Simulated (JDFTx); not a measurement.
**A series of single points on InP**

System: InP (P6₃mc, 4 atoms in the cell).
Method: Kohn-Sham DFT of a periodic cell, PBE, PseudoDojo-SR-PBE-0.5-standard, no spin polarisation (JDFTx 1.7.0 (patched build)).

The 7 runs differ only in the geometry, by an even scaling of the cell at fixed fractional positions. The structure derives from a Materials Project entry.

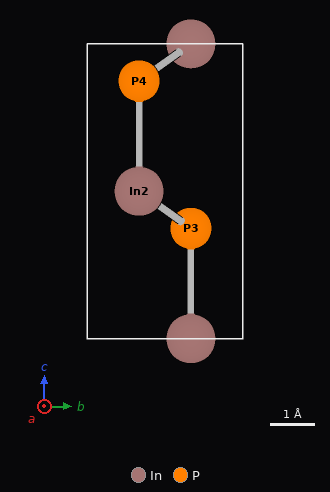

Figure 1. The structure of run 4 (ball-and-stick view of the cell of the calculation, along the a axis; atoms are numbered from 1 in the order of the input).

## Input of run 4
```
lattice \
    7.8765875919    -3.9382937958     0.0000000000 \
    0.0000000000     6.8213249496     0.0000000000 \
    0.0000000000     0.0000000000    12.9257079275
coords-type Lattice
ion In     0.3333333333     0.6666666667     0.0001962500 1
ion In     0.6666666667     0.3333333333     0.5001962500 1
ion P      0.3333333333     0.6666666667     0.3748047500 1
ion P      0.6666666667     0.3333333333     0.8748047500 1

ion-species pseudo/In.upf
ion-species pseudo/P.upf
elec-cutoff 35 280
elec-ex-corr gga-PBE
kpoint-folding 7 7 4
elec-smearing Fermi 0.0018374661
elec-n-bands 25
electronic-SCF nIterations 100 energyDiffThreshold 1e-09
electronic-minimize nIterations 30 energyDiffThreshold 1e-7
forces-output-coords Cartesian

dump-name run.$VAR
dump End Ecomponents EigStats BandEigs Kpoints Forces Stress ElecDensity Dtot KEdensity
```

Command:
```bash
jdftx -c 1 -i InP.in -o InP.out
```

Run 6 differs from it as follows:
```diff
-    7.8765875919    -3.9382937958     0.0000000000 \
-    0.0000000000     6.8213249496     0.0000000000 \
-    0.0000000000     0.0000000000    12.9257079275
+    7.9802387888    -3.9901193942     0.0000000000 \
+    0.0000000000     6.9110895193     0.0000000000 \
+    0.0000000000     0.0000000000    13.0958025378
```

## Results, with one run withheld

| run | volume per atom (Å³) | free energy per atom, from the lowest run given (meV) | pressure (GPa) | gap on the mesh (eV) |
| --- | --- | --- | --- | --- |
| 1 | 24.184 | 43.09 | 6.61 | 1.00 |
| 2 | 24.699 | 24.73 | 4.83 | 0.88 |
| 3 | 25.213 | 11.80 | 3.24 | 0.77 |
| 4 | 25.728 | 3.73 | 1.81 | 0.65 |
| 5 | 26.242 | 0.00 | 0.53 | 0.54 |
| 6 | 26.757 | ? | ? | ? |
| 7 | 27.272 | 3.82 | −1.64 | 0.32 |

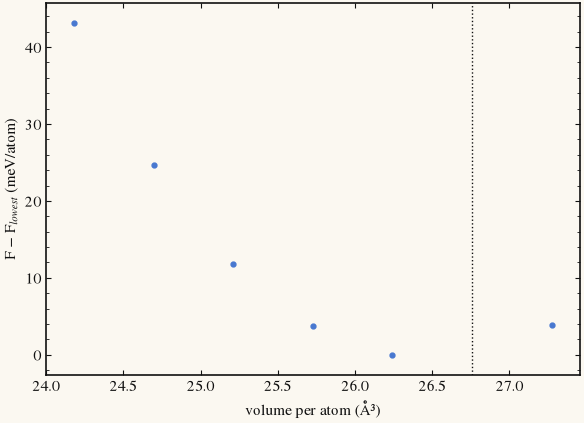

Figure 2. Free energy per atom of the runs given; the dotted line marks run 6.

What should run 6 give?

A cubic polynomial in V^(−2/3) (the Birch–Murnaghan form), fitted to the 6 runs given, misses them by at most 0.01 meV per atom. With x = V^(−2/3) − 0.11536 Å⁻², it reads F = 6.4073 + 4899.4 x + 8.9052e+05 x² + 2.4887e+06 x³ (meV per atom). At run 6 it gives 0.16 meV per atom, and the run itself gives 0.17. The slope of the fit gives a pressure −dF/dV of −0.61 GPa there, and the run prints −0.62 GPa. The fit has its minimum at 26.474 Å³ per atom, where V d²F/dV² gives 59.3 GPa. Cell shape and fractional positions are held, so this is the stiffness under even scaling; the relaxed bulk modulus wasn't computed. The gap on the mesh goes, without turning, from 1.00 eV in run 1 to 0.32 eV in run 7; run 6 has 0.43 eV. These are gaps of this functional on this mesh, which can miss the band edges; they aren't the measured gap.

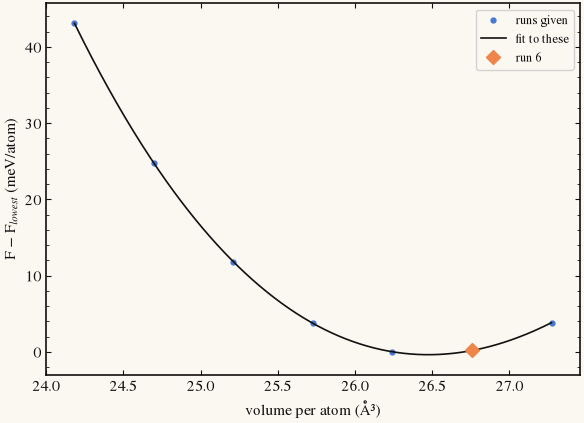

Figure 3. The fit and the withheld run.

## Some lines of the output (run 6)
```
[...]
unit cell volume = 722.262
     Etot =     -126.5812359957512001
        F =     -126.5812404067517463
	HOMO-LUMO gap: +0.015766
	Optical gap  : +0.015766 at state 0 ( [ +0.000000 +0.000000 +0.000000 ] spin 0 )
```

Cost: 7 timed runs behind this (PBE equation of state; inputs of 4 atoms) needed 4.7 to 5.5 min of wall time each (median 5.4 min), on one thread of Arm Neoverse V1. The hosts were shared, so the times are rough.
